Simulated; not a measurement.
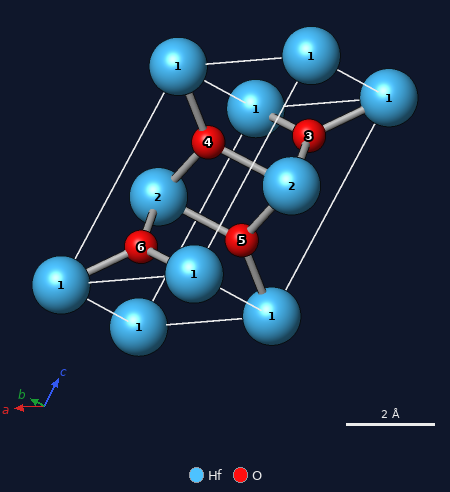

Fig. 1: The starting structure (ball-and-stick view of the cell of the calculation, set on other vectors, seen at an oblique angle; atoms are numbered from 1 in the order of the input). Near neighbours in the crystal (not all of them lie inside the picture): Hf has 6 O at 2.08 to 2.14 Å; O has 3 Hf at 2.08 to 2.14 Å.

## Geometry relaxation, with input and output: HfO$_{2}$

HfO$_{2}$ (P2₁/c, 6 atoms in the cell), computed with DFT PBE, scalar-relativistic, plane waves, PAW, no spin polarisation.

The structure derives from a Materials Project entry. It belongs to a series of runs on one base structure; here: shear of c along a, cell held, atoms relaxed: +8.0 %. Figures and captions count atoms from 1; the log counts them from 0 in places.

Input
```yaml
crystal:
  lattice:
    - [4.8803694195, 0.0, 0.0]
    - [0.0, 4.8803694195, 0.0]
    - [0.2590145057, 0.0, 3.2376813208]
  atoms:
    - { symbol: Hf, position: [0.0, 0.0, 0.0] }
    - { symbol: Hf, position: [0.5, 0.5, 0.5] }
    - { symbol: O, position: [0.1959398877, 0.8060433001, 0.4893574394] }
    - { symbol: O, position: [0.3040601123, 0.3060433001, 0.0106425606] }
    - { symbol: O, position: [0.6959398877, 0.6939566999, -0.0106425606] }
    - { symbol: O, position: [0.8040601123, 0.1939566999, 0.5106425606] }
basis:
  ecutwfc: 420
kpoints:
  mp_grid: { grid: [6, 6, 8] }
hamiltonian:
  xc: pbe
scf:
  occupations: { method: gaussian, width: 0.02 }
output:
  forces: true
  stress: true
  eigenvalues: true
relax:
  adjacent_minimum: "off"
  f_tol: 0.008
  max_steps: 40
```

Hardware: 1 thread of Arm Neoverse V2, 24 GiB of memory available, shared host.

Launched with:
```bash
dft run input.yaml --threads 1 --pin off --max-ram 2560MiB --backend cpu --events-out ev --progress --plain --runs-dir out
```

Log
```
Warning: output.stress: scf.convergence.dr2_threshold = 6.4e-8 eV (the default of a walk held to its f_tol) is looser than the 6e-10 eV advised for a printed stress (1e-10 eV for each atom of the cell: 6). What an SCF threshold leaves in a stress goes as its square root, and in the free energy as the threshold itself, and one threshold admits the most on a small cell: of the crystals measured, under no hybrid functional and no lock of the moments, on runs that ended without the residual-converged pass, on stresses that held no estimate of that error, the worst erred by over 100 MPa in a component at 1e-7 eV an atom and by under 5 at 1e-10. Every solve of this run answers to scf.convergence.dr2_threshold, and the tensor of one is reported: a single SCF on the reported geometry and on this run's grids (its basis.xc_grid and basis.ecutrho_ratio typed), with scf.convergence.dr2_threshold at 6e-10 eV or tighter, prints it and tightens no other solve. Else set scf.convergence.dr2_threshold to 6e-10 eV or tighter. The threshold is an SCF's pass mark: one that does not reach it within its budget of iterations ends unconverged, or closes short of it on a stop that the run arms, and scf.convergence.dr2_threshold's page says what that costs each kind of run
Engine: dft, aarch64-unknown-linux-gnu
Pseudopotentials: kind: paw
Pseudopotential: Hf, paw, valence charge 26, recommended cutoff 420 eV (normal), Hf.paw
Pseudopotential: O, paw, valence charge 6, recommended cutoff 420 eV (normal), O.paw
Functional definition: PBE
  parameter kappa = 0.804
  parameter beta = 0.06672455060314922
  exchange = pbe_x(kappa = kappa, mu = beta*pi^2/3)
  correlation = pbe_c(beta = beta)
Crystal: 6 atoms, lattice volume = 77.115 Å³
Basis set: ecut = 420 eV, 1521 PW (Γ), exchange–correlation on 72×72×48 points (8 copies of the dense FFT grid, shifted against one another)
Bands: 46, of which v1, the nominal top of the filled ones, is band 38 counted from 1 (37 counted from 0)
Symmetry: 4 space group operations
Space group: P21/c (ITA 14), of the structure as read, at distance tolerance 4.3e-5 Å
k-points: 104 of 288
Non-local potential: Hf, projectors of the file, l = 0: 3, l = 1: 2, l = 2: 2, l = 3: 3
Non-local potential: O, projectors of the file, l = 0: 2, l = 1: 2, l = 2: 1
PAW form: soft (Blöchl's): semilocal exchange-correlation on the pseudo side does not see the compensation charge
PAW one-centre angular grid: Hf, 590 points (default); XC on 64 Gauss nodes
PAW one-centre angular grid: O, 110 points (default); XC on 64 Gauss nodes
Initial density: superposition of atomic densities (neutral atoms: chi_scale 0, normalization atom), corrected by the library's trained network
Initial wavefunctions: pseudopotential atomic-orbital guess
Functional: x = pbe(κ = 0.804, μ = 0.2195149727645171), c = pbe(β = 0.06672455060314922)
SCF iter   1: F=—  HF=-33723.046976 eV  |F-HF|=—  |Δ(HF+E_count)|=         —  Δρ=3.12e-3  dr2=6.37e-3  ethr=1.77e-3  ⟨swp⟩=5.7  Hψ=15151  notcnv=0  defer=1
preconditioner: auto → Resta (q_TF=auto, 2.722 Å⁻¹)  ε∞=5.1  [insulator: Δε(μ)=3.836 eV  Ē_g=17.826 eV  σ=0.020 eV  W_gap=1.00  n_scr=26 (ndim 8)  ℏωp=35.9 eV  f_vac=0.094  D(μ)=0.00/eV (n_scr^D=0)  ε∞_Penn≈5.1]
SCF iter   2: F=—  HF=-33723.047149 eV  |F-HF|=—  |Δ(HF+E_count)|=   1.73e-4  Δρ=1.57e-3  dr2=1.37e-3  ethr=8.38e-6  ⟨swp⟩=2.0  Hψ=9378  notcnv=0  defer=190
SCF iter   3: F=—  HF=-33723.047219 eV  |F-HF|=—  |Δ(HF+E_count)|=   6.97e-5  Δρ=6.95e-4  dr2=3.93e-4  ethr=1.81e-6  ⟨swp⟩=2.0  Hψ=5788  notcnv=0  defer=190
SCF iter   4: F=—  HF=-33723.047277 eV  |F-HF|=—  |Δ(HF+E_count)|=   5.77e-5  Δρ=1.59e-4  dr2=1.58e-5  ethr=5.17e-7  ⟨swp⟩=2.0  Hψ=8165  notcnv=0  defer=190
SCF iter   5: F=—  HF=-33723.047274 eV  |F-HF|=—  |Δ(HF+E_count)|=   2.57e-6  Δρ=8.83e-5  dr2=4.14e-6  ethr=2.08e-8  ⟨swp⟩=2.1  Hψ=8038  notcnv=0  defer=190
SCF iter   6: F=-33723.047276 eV  HF=-33723.047276 eV  |F-HF|=4.09e-7  |Δ(HF+E_count)|=   1.66e-6  Δρ=3.11e-5  dr2=6.65e-7  ethr=2.11e-9  ⟨swp⟩=9.1  Hψ=21297  notcnv=0
SCF 1 converged in 6 iterations: F = -33723.047276 eV  dr2 = 6.65e-7
  greatest PAW one-centre occupation: 0.999 electrons in one spin orbital (limit 2), on the Hf atom at site 1 (counted from 0), in its partial waves of l = 0
relax step   1: F+E_penalty+E_count = -33723.04727616 eV  Δ(F+E_penalty+E_count) = +0.000e0 eV  max|allowed force component| = 1.399e-1 eV/Å  Δτ_max = 0.0000 Å  (6 SCF iters, dr2 threshold 1.60e-6 eV, accepted)
Initial density: handed on by an earlier stage of this run
Initial wavefunctions: those handed on with the density
iter 1 solved again at ethr=5.15e-7 eV; its pass at ethr=3.10e-3 eV (dr2=3.92e-4 eV) is discarded
SCF iter   1: F=—  HF=-33723.050287 eV  |F-HF|=—  |Δ(HF+E_count)|=         —  Δρ=8.51e-4  dr2=3.99e-4  ethr=5.15e-7  ⟨swp⟩=2.0  Hψ=13029  notcnv=0  defer=188
preconditioner: auto → Resta (q_TF=auto, 2.722 Å⁻¹)  ε∞=5.1  [insulator: Δε(μ)=3.783 eV  Ē_g=17.824 eV  σ=0.020 eV  W_gap=1.00  n_scr=26 (ndim 8)  ℏωp=35.9 eV  f_vac=0.096  D(μ)=0.00/eV (n_scr^D=0)  ε∞_Penn≈5.1]
SCF iter   2: F=—  HF=-33723.050167 eV  |F-HF|=—  |Δ(HF+E_count)|=   1.20e-4  Δρ=5.00e-4  dr2=1.53e-4  ethr=5.15e-7  ⟨swp⟩=1.0  Hψ=4596  notcnv=0  defer=188
SCF iter   3: F=—  HF=-33723.050140 eV  |F-HF|=—  |Δ(HF+E_count)|=   2.75e-5  Δρ=5.47e-5  dr2=1.41e-6  ethr=2.01e-7  ⟨swp⟩=2.5  Hψ=8078  notcnv=0  defer=188
SCF iter   4: F=-33723.050140 eV  HF=-33723.050140 eV  |F-HF|=3.30e-7  |Δ(HF+E_count)|=   9.81e-8  Δρ=3.24e-5  dr2=5.41e-7  ethr=1.61e-9  ⟨swp⟩=9.8  Hψ=21847  notcnv=0
SCF 2 converged in 4 iterations: F = -33723.050140 eV  dr2 = 5.41e-7
relax step   2: F+E_penalty+E_count = -33723.05013960 eV  Δ(F+E_penalty+E_count) = -2.863e-3 eV  max|allowed force component| = 4.333e-2 eV/Å  Δτ_max = 0.0081 Å  (4 SCF iters, dr2 threshold 1.22e-6 eV, accepted)
SCF iter   1: F=—  HF=-33723.050555 eV  |F-HF|=—  |Δ(HF+E_count)|=         —  Δρ=4.65e-4  dr2=1.07e-4  ethr=1.73e-6  ⟨swp⟩=2.0  Hψ=10194  notcnv=0  defer=188
preconditioner: auto → Resta (q_TF=auto, 2.722 Å⁻¹)  ε∞=5.1  [insulator: Δε(μ)=3.777 eV  Ē_g=17.825 eV  σ=0.020 eV  W_gap=1.00  n_scr=26 (ndim 8)  ℏωp=35.9 eV  f_vac=0.096  D(μ)=0.00/eV (n_scr^D=0)  ε∞_Penn≈5.1]
SCF iter   2: F=—  HF=-33723.050488 eV  |F-HF|=—  |Δ(HF+E_count)|=   6.74e-5  Δρ=2.68e-4  dr2=4.12e-5  ethr=1.40e-7  ⟨swp⟩=1.0  Hψ=5616  notcnv=0  defer=188
SCF iter   3: F=—  HF=-33723.050484 eV  |F-HF|=—  |Δ(HF+E_count)|=   3.52e-6  Δρ=4.02e-5  dr2=9.84e-7  ethr=5.42e-8  ⟨swp⟩=2.9  Hψ=7931  notcnv=0  defer=188
SCF iter   4: F=—  HF=-33723.050484 eV  |F-HF|=—  |Δ(HF+E_count)|=   2.83e-7  Δρ=1.98e-5  dr2=2.04e-7  ethr=1.54e-10  ⟨swp⟩=10.0  Hψ=23835  notcnv=0
SCF iter   5: F=-33723.050484 eV  HF=-33723.050484 eV  |F-HF|=2.76e-8  |Δ(HF+E_count)|=   8.37e-8  Δρ=6.81e-6  dr2=2.82e-8  ethr=1.54e-10  ⟨swp⟩=4.4  Hψ=17119  notcnv=0
SCF 3 converged in 5 iterations: F = -33723.050484 eV  dr2 = 2.82e-8
relax step   3: F+E_penalty+E_count = -33723.05048423 eV  Δ(F+E_penalty+E_count) = -3.446e-4 eV  max|allowed force component| = 2.748e-3 eV/Å  Δτ_max = 0.0047 Å  (5 SCF iters, dr2 threshold 1.17e-7 eV, accepted)
iter 1 solved again at ethr=3.71e-11 eV; its pass at ethr=3.10e-3 eV (dr2=2.82e-8 eV) is discarded
SCF iter   1: F=—  HF=-33723.050542 eV  |F-HF|=—  |Δ(HF+E_count)|=         —  Δρ=6.83e-6  dr2=2.82e-8  ethr=3.71e-11  ⟨swp⟩=1.0  Hψ=12064  notcnv=0
preconditioner: auto → Resta (q_TF=auto, 2.722 Å⁻¹)  ε∞=5.1  [insulator: Δε(μ)=3.777 eV  Ē_g=17.824 eV  σ=0.020 eV  W_gap=1.00  n_scr=26 (ndim 8)  ℏωp=35.9 eV  f_vac=0.096  D(μ)=0.00/eV (n_scr^D=0)  ε∞_Penn≈5.1]
SCF iter   2: F=-33723.050484 eV  HF=-33723.050484 eV  |F-HF|=1.45e-8  |Δ(HF+E_count)|=   5.83e-5  Δρ=4.43e-6  dr2=1.31e-8  ethr=3.71e-11  ⟨swp⟩=4.0  Hψ=16772  notcnv=0
SCF 4 converged in 2 iterations: F = -33723.050484 eV  dr2 = 1.31e-8
relax step   4: F+E_penalty+E_count = -33723.05048423 eV  Δ(F+E_penalty+E_count) = -4.038e-9 eV  max|allowed force component| = 2.748e-3 eV/Å  Δτ_max = 0.0000 Å  (2 SCF iters, accepted)
```

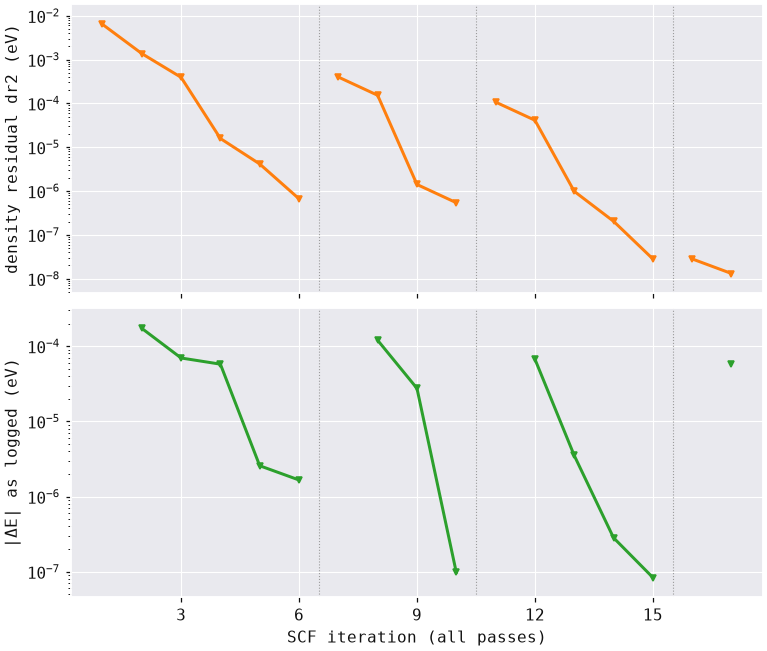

Fig. 2: Convergence of the self-consistent field: density residual dr2 and size of the energy change against the SCF iteration. The dotted lines part the SCF passes of the relaxation: geometry steps, rejected trials and re-solves on a re-selected basis. The passes take 6, 4, 5 and 2 iterations.

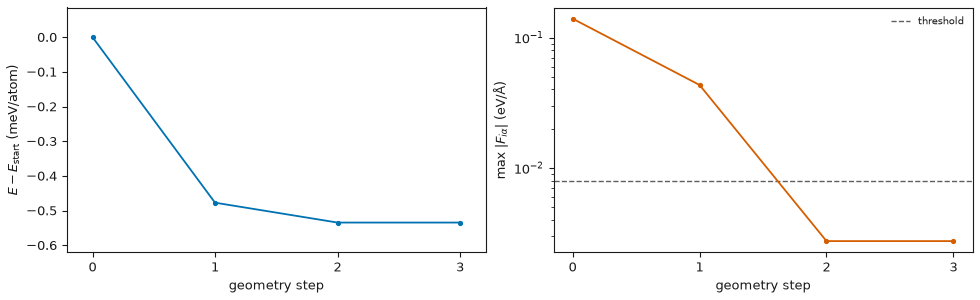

Fig. 3: Progress of the relaxation, step by step (the first geometry is step 0 here and step 1 in the log). The largest moves, 0.013 Å, are those of O3, O4, O5 and O6. Hf stays in place. The cell doesn't change. Among the contacts that change: Hf1–O3 2.076 → 2.085 Å. The space group stays P2_1/c (No. 14). The energy falls by 0.5 meV per atom in 3 geometry steps. The largest force component goes from 0.14 to 0.0027 eV/Å. (Atoms are counted from 1 in the order of the input.)

```
SCF converged after 2 iterations
Free energy (F): -33723.050484 eV
Harris-Foulkes:  -33723.050484 eV  (|F-HF|=1.45e-8)
Internal energy: -33723.050484 eV  (E = F + TS)
E sigma→0 (E₀):  -33723.050484 eV
Fermi energy:    13.986487 eV
--- Per-component energies (eV) ---
  E_band       = -157.206228
  E_kinetic    = 1538.852474
  E_local      = -13134.838938  (includes V_loc(G=0)·N_el)
  E_nonlocal   = -2293.978628
  E_hartree    = 5966.311891
  E_xc         = -893.740726
  E_vxc        = -906.935938  (∫ρ·V_xc dr)
  E_paw        = -14486.700905  (= ΣΔE_a)
  E_vpaw       = 2707.062048  (= ΣTr[D̂ρ^β])
  E_aug_tail   = 0.009908  (compensation charges beyond the density's cutoff)
  E_ewald      = -10418.965560
  E_smearing   = -0.000000  (= −TS)
  E_closure    = -0.000000  (closes the sum)
  Σ components = -33723.050484   (vs F -33723.050484, Δ=0.00e0)
--- Forces (eV/Å), atoms counted from 1 ---
  atom   1  Hf     0.00000000     0.00000000    -0.00000000
  atom   2  Hf     0.00000000     0.00000000     0.00000000
  atom   3  O      0.00274770     0.00049062     0.00074670
  atom   4  O     -0.00274770     0.00049062    -0.00074670
  atom   5  O      0.00274770    -0.00049062     0.00074670
  atom   6  O     -0.00274770    -0.00049062    -0.00074670
  max |Σ_I F_I| component: 3.47e-18 eV/Å
--- Stress (GPa, compression-positive) ---
       -0.476356       0.000000      -8.121301
        0.000000       0.264403       0.000000
       -8.121300       0.000000      -0.743564
  P = ⅓ Tr σ = -0.3185 GPa (-3.185 kbar)
--- Band table (eV; the first three rows and the last of 104) ---
  k-point 0: bands = ["-48.4819", "-48.4734", "-17.4027", "-17.4027", "-17.1494", "-17.1429", "-17.0180", "-16.9773", "-5.4763", "-4.6937", "-3.7200", "-3.7197", "1.6283", "1.6330", "1.6396", "1.6527", "1.6654", "1.6671", "1.6719", "1.6829", "1.6991", "1.7029", "1.7149", "1.7201", "1.8007", "1.8061", "6.6665", "7.2265", "7.9104", "8.6418", "8.6442", "10.2524", "10.2612", "10.5201", "11.2992", "11.6827", "11.7755", "12.0981", "15.8749", "15.9630", "17.1815", "17.4657", "17.5553", "18.3489", "19.6249", "20.0771"]
  k-point 1: bands = ["-48.4790", "-48.4712", "-17.3803", "-17.3799", "-17.1563", "-17.1426", "-17.0909", "-17.0633", "-5.3074", "-4.5787", "-3.8135", "-3.8116", "1.6321", "1.6370", "1.6438", "1.6557", "1.6653", "1.6685", "1.6735", "1.6821", "1.6972", "1.6997", "1.7120", "1.7141", "1.7878", "1.7936", "6.9119", "7.4069", "8.0694", "8.6116", "8.6193", "10.0605", "10.4464", "10.4757", "10.8071", "11.4876", "11.5375", "12.0074", "16.1929", "16.4246", "17.0696", "17.4734", "17.5059", "18.6589", "19.4205", "20.3278"]
  k-point 2: bands = ["-48.4719", "-48.4659", "-17.3348", "-17.3210", "-17.2862", "-17.2704", "-17.1386", "-17.1379", "-4.8880", "-4.3265", "-4.0366", "-4.0236", "1.6423", "1.6472", "1.6554", "1.6614", "1.6657", "1.6714", "1.6763", "1.6800", "1.6925", "1.6928", "1.6952", "1.7200", "1.7584", "1.7653", "7.5528", "7.8360", "8.5303", "8.6478", "8.6562", "9.2101", "9.8357", "10.7863", "10.7873", "10.9957", "11.0228", "11.6594", "16.8144", "16.9113", "17.2161", "17.5802", "17.6546", "18.8797", "19.5811", "20.9321"]
  k-point 103: bands = ["-48.4601", "-48.4601", "-17.5480", "-17.5480", "-17.1933", "-17.1933", "-17.1865", "-17.1865", "-4.4018", "-4.4018", "-4.0486", "-4.0486", "1.6614", "1.6614", "1.6641", "1.6641", "1.6655", "1.6655", "1.6789", "1.6789", "1.6887", "1.6887", "1.7185", "1.7185", "1.7309", "1.7309", "8.0323", "8.0323", "8.2091", "8.2091", "9.0488", "9.0488", "10.0742", "10.0742", "11.0321", "11.0321", "11.6420", "11.6420", "17.0313", "17.0313", "17.7756", "17.7756", "18.3002", "18.3002", "21.1397", "21.1397"]
--- Relaxed structure (4 steps of the walk, 4 accepted, 0 SCFs on fresh bases) ---
  F+E_penalty+E_count = -33723.05048423 eV   max|allowed force component| = 2.748e-3 eV/Å
  atoms:
    - { symbol: Hf, position: [1.7180045361349524e-20, 0.0, -4.4649326274339573e-20] }
    - { symbol: Hf, position: [0.4999999999999999, 0.49999999999999994, 0.49999999999999994] }
    - { symbol: O, position: [0.19694454863750607, 0.8068087266810084, 0.4858476873536929] }
    - { symbol: O, position: [0.3030554513624939, 0.30680872668100856, 0.014152312646307024] }
    - { symbol: O, position: [0.696944548637506, 0.6931912733189913, -0.014152312646307024] }
    - { symbol: O, position: [0.8030554513624939, 0.19319127331899139, 0.514152312646307] }
```

Trajectory as extended XYZ (Å, eV, eV/Å), 4 frames, from step=1 to step=4
```
6
Lattice="4.8804 0.0000 0.0000 0.0000 4.8804 0.0000 0.2590 0.0000 3.2377" Properties=species:S:1:pos:R:3:forces:R:3 step=1 energy=-33723.04728
Hf    0.0000    0.0000    0.0000    0.0000   0.0000   0.0000
Hf    2.5697    2.4402    1.6188    0.0000   0.0000   0.0000
O     1.0830    3.9338    1.5844    0.0175  -0.0153  -0.1399
O     1.4867    1.4936    0.0345   -0.0175  -0.0153   0.1399
O     3.3937    3.3868   -0.0345    0.0175   0.0153  -0.1399
O     4.0564    0.9466    1.6533   -0.0175   0.0153   0.1399
6
Lattice="4.8804 0.0000 0.0000 0.0000 4.8804 0.0000 0.2590 0.0000 3.2377" Properties=species:S:1:pos:R:3:forces:R:3 step=2 energy=-33723.05014
Hf    0.0000    0.0000    0.0000    0.0000   0.0000   0.0000
Hf    2.5697    2.4402    1.6188    0.0000   0.0000   0.0000
O     1.0852    3.9353    1.5767    0.0021   0.0025  -0.0433
O     1.4845    1.4951    0.0421   -0.0021   0.0025   0.0433
O     3.3959    3.3853   -0.0421    0.0021  -0.0025  -0.0433
O     4.0542    0.9451    1.6610   -0.0021  -0.0025   0.0433
6
Lattice="4.8804 0.0000 0.0000 0.0000 4.8804 0.0000 0.2590 0.0000 3.2377" Properties=species:S:1:pos:R:3:forces:R:3 step=3 energy=-33723.05048
Hf    0.0000    0.0000    0.0000    0.0000   0.0000   0.0000
Hf    2.5697    2.4402    1.6188    0.0000   0.0000   0.0000
O     1.0870    3.9375    1.5730    0.0027   0.0005   0.0008
O     1.4827    1.4973    0.0458   -0.0027   0.0005  -0.0008
O     3.3977    3.3830   -0.0458    0.0027  -0.0005   0.0008
O     4.0524    0.9428    1.6647   -0.0027  -0.0005  -0.0008
6
Lattice="4.8804 0.0000 0.0000 0.0000 4.8804 0.0000 0.2590 0.0000 3.2377" Properties=species:S:1:pos:R:3:forces:R:3 step=4 energy=-33723.05048
Hf    0.0000    0.0000    0.0000    0.0000   0.0000   0.0000
Hf    2.5697    2.4402    1.6188    0.0000   0.0000   0.0000
O     1.0870    3.9375    1.5730    0.0027   0.0005   0.0007
O     1.4827    1.4973    0.0458   -0.0027   0.0005  -0.0007
O     3.3977    3.3830   -0.0458    0.0027  -0.0005   0.0007
O     4.0524    0.9428    1.6647   -0.0027  -0.0005  -0.0007
```

Summary

- outcome: converged
- space group (tolerance 0.01 Å): P2₁/c (14)
- electrons treated: 76
- free energy: −33723.0505 eV
- Fermi energy: 13.986 eV
- gap on the k-point mesh: 3.78 eV
- pressure: −0.32 GPa
- final volume: 77.12 Å³
- largest force (length of the vector) at the end: 0.003 eV/Å
- final cell: a = 4.880 Å, b = 4.880 Å, c = 3.248 Å, α = 90.00°, β = 85.43°, γ = 90.00°
- wall time: 54 s
- peak memory: 0.53 GiB

Notes

The program warns: the SCF threshold is looser than advised for the printed stress. Spin–orbit coupling is left out, which matters for Hf.
